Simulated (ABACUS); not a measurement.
**Energy of DyTe along an even scaling of the cell**

System: DyTe (2 atoms in the cell).
Method: Kohn-Sham DFT of a periodic cell, PBE, PseudoDojo NC SR 0.4.1 PBE standard, lanthanides 3+ (f in core), spin-polarised (ABACUS 3.10.1).

The 7 runs differ only in the geometry, by an even scaling of the cell at fixed fractional positions. The structure derives from an entry of the Crystallography Open Database.

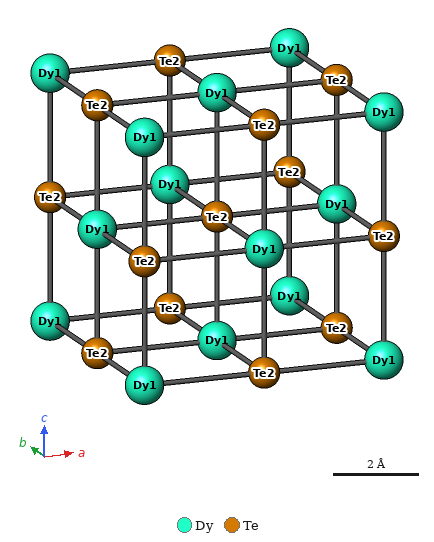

Figure 1. The structure of run 4 (ball-and-stick view of the cell 4 times as large as that of the calculation, set on its symmetry axes, seen slightly off an axis; atoms are numbered from 1 in the order of the input).

### Input of run 4
```
INPUT_PARAMETERS
suffix              DyTe
calculation         scf
basis_type          pw
pseudo_dir          ./
symmetry            1
dft_functional      pbe
ecutwfc             83
pseudo_rcut         10
nspin               2
nbands              18
ks_solver           dav
smearing_method     fd
smearing_sigma      0.00367493
scf_thr             1e-08
scf_nmax            100
mixing_type         broyden
mixing_beta         0.4
cal_force           1
cal_stress          1
kpar                4
```

### File STRU of run 4
```
ATOMIC_SPECIES
Dy 162.5000 Dy.upf
Te 127.6000 Te.upf

LATTICE_CONSTANT
1.8897261246

LATTICE_VECTORS
0.0000000000 3.0460000000 3.0460000000
3.0460000000 0.0000000000 3.0460000000
3.0460000000 3.0460000000 0.0000000000

ATOMIC_POSITIONS
Direct

Dy
0.0
1
0.0000000000 0.0000000000 0.0000000000 1 1 1 mag 0

Te
0.0
1
0.5000000000 0.5000000000 0.5000000000 1 1 1 mag 0
```

### File KPT of run 4
```
K_POINTS
0
Gamma
8 8 8 0 0 0
```

Command:
```bash
OMP_NUM_THREADS=1 mpirun -np 4 abacus > log
```

Run 5 differs from it as follows:
```diff
-0.0000000000 3.0460000000 3.0460000000
-3.0460000000 0.0000000000 3.0460000000
-3.0460000000 3.0460000000 0.0000000000
+0.0000000000 3.0661727733 3.0661727733
+3.0661727733 0.0000000000 3.0661727733
+3.0661727733 3.0661727733 0.0000000000
```

### Results, with one run withheld

| run | volume per atom (Å³) | free energy per atom, from the lowest run given (meV) | pressure (GPa) |
| --- | --- | --- | --- |
| 1 | 26.565 | 50.19 | 7.02 |
| 2 | 27.131 | 28.72 | 5.14 |
| 3 | 27.696 | 13.55 | 3.45 |
| 4 | 28.261 | 4.07 | 1.92 |
| 5 | 28.826 | ? | ? |
| 6 | 29.392 | 0.00 | −0.71 |
| 7 | 29.957 | 4.44 | −1.83 |

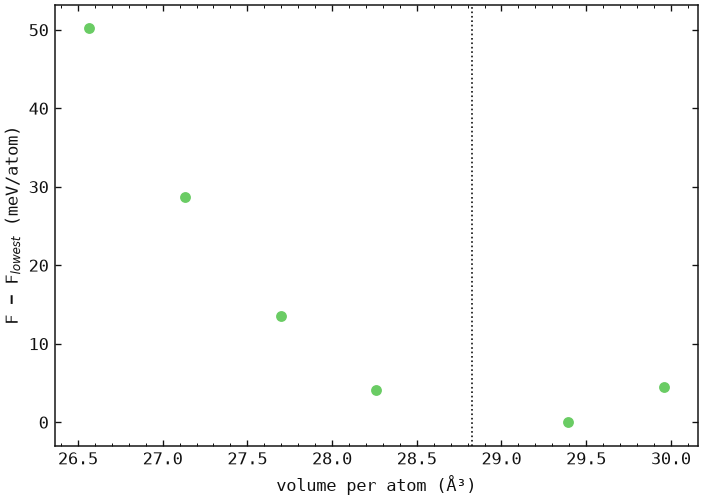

Figure 2. Free energy per atom of the runs given; the dotted line marks run 5.

Estimate the energy of run 5 from the others.

A cubic polynomial in V^(−2/3) (the Birch–Murnaghan form), fitted to the 6 runs given, misses them by at most 0.01 meV per atom. With x = V^(−2/3) − 0.10813 Å⁻², it reads F = 5.8814 + 5583 x + 1.1858e+06 x² + 1.2141e+06 x³ (meV per atom). At run 5 it gives −0.28 meV per atom, and the run itself gives −0.27. The slope of the fit gives a pressure −dF/dV of 0.56 GPa there, and the run prints 0.54 GPa. The fit has its minimum at 29.072 Å³ per atom, where V d²F/dV² gives 64.5 GPa: the bulk modulus at this level, since symmetry fixes the shape and the positions.

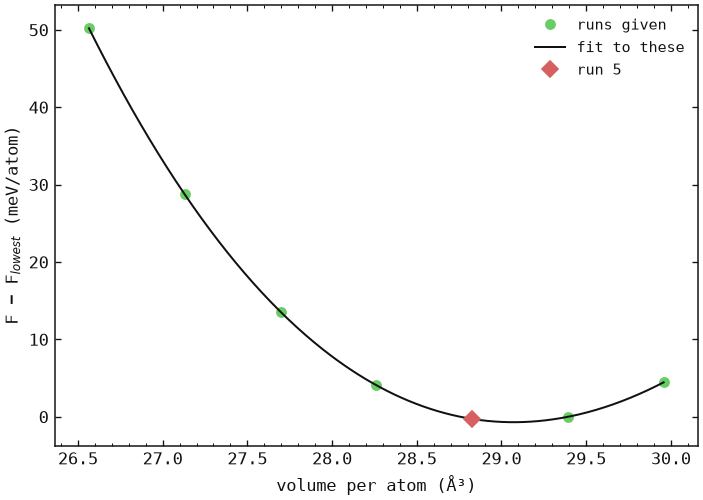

Figure 3. The fit and the withheld run.

### Some lines of the output (run 5)
```
[...]
 E_Fermi        0.9226814759         12.5537255109
 E_Fermi        0.9206654915         12.5262966360
 E_Fermi        0.9201108234         12.5187499892
 E_Fermi        0.9196441469         12.5124005300
 E_Fermi        0.9202809001         12.5210640025
 E_Fermi        0.9207138160         12.5269541249
 E_Fermi        0.9206650143         12.5262901437
 E_Fermi        0.9206882179         12.5266058453
 E_KS(sigma->0) -296.7209133744      -4037.0951376565
 E_Fermi        0.9207040395         12.5268211083
 final etot is -4037.1021039 eV
 EFERMI = 12.526821108 eV
 TOTAL-PRESSURE: 5.366998 KBAR
 !FINAL_ETOT_IS -4037.1021038999801931 eV
```

Notes: Points of doubt noted for this run: f electrons in core.

Time and hardware: 7 timed runs behind this (PBE equation of state; inputs of 2 atoms) needed 11 to 13 s of wall time each (median 11 s), on 4 MPI ranks of AMD EPYC 9R45 (Zen 5). The hosts were shared with other jobs, which can slow a run.
